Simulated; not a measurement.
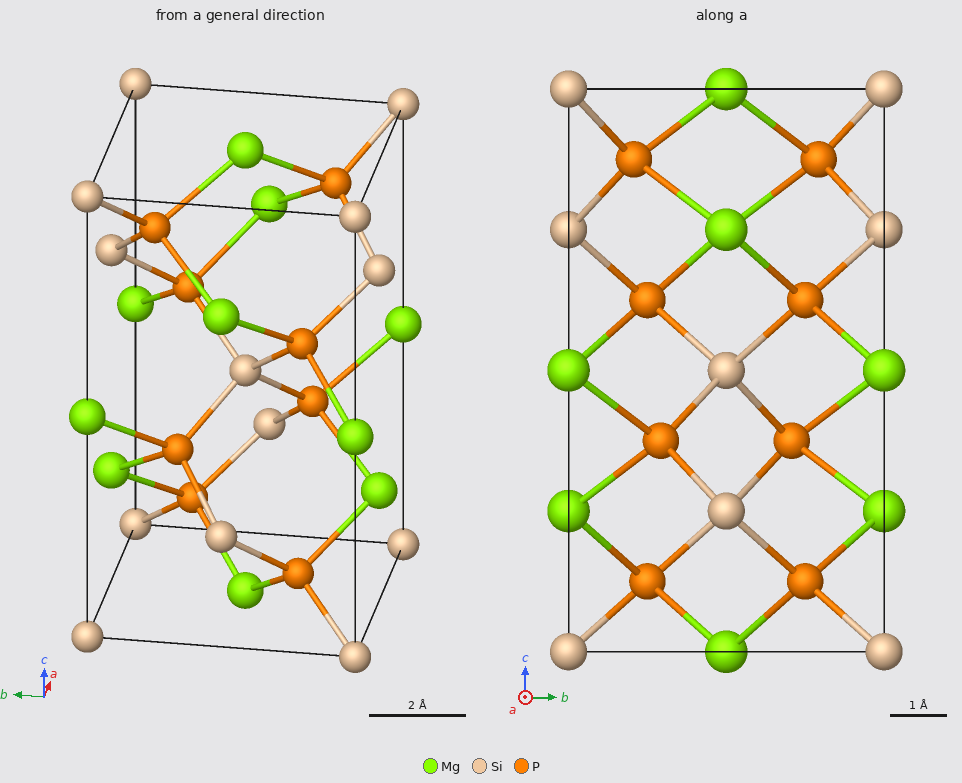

The image is a ball-and-stick drawing of a crystal, viewed from a general direction and along the a axis. The wireframe shows the conventional unit cell.

> Formula?

MgSiP2. The cell holds 4 Mg, 4 Si, 8 P, counting shared atoms by their share.

> What are the crystal system and the lattice centring?

Body-centred tetragonal.

> What space-group symmetry does the structure have?

I-42d (No. 122), with Mg on 4b, Si on 4a and P on 8d.

> Structure type?

Chalcopyrite.

> What is the topology of the bonding, in broad terms?

The bonds build a three-dimensional framework.

Origin of the cell: a structure as deposited in the Crystallography Open Database. Earlier steps of the study may have refined or changed the cell and positions. A calculation with the program used it as input.

Cost: the r2SCAN single point behind this (8 atoms in its input) needed 16 s of wall time on 2 threads of AMD EPYC 7R13 (Zen 3), with a peak memory of 1.1 GiB. The host was shared with other jobs. The program was a development build.
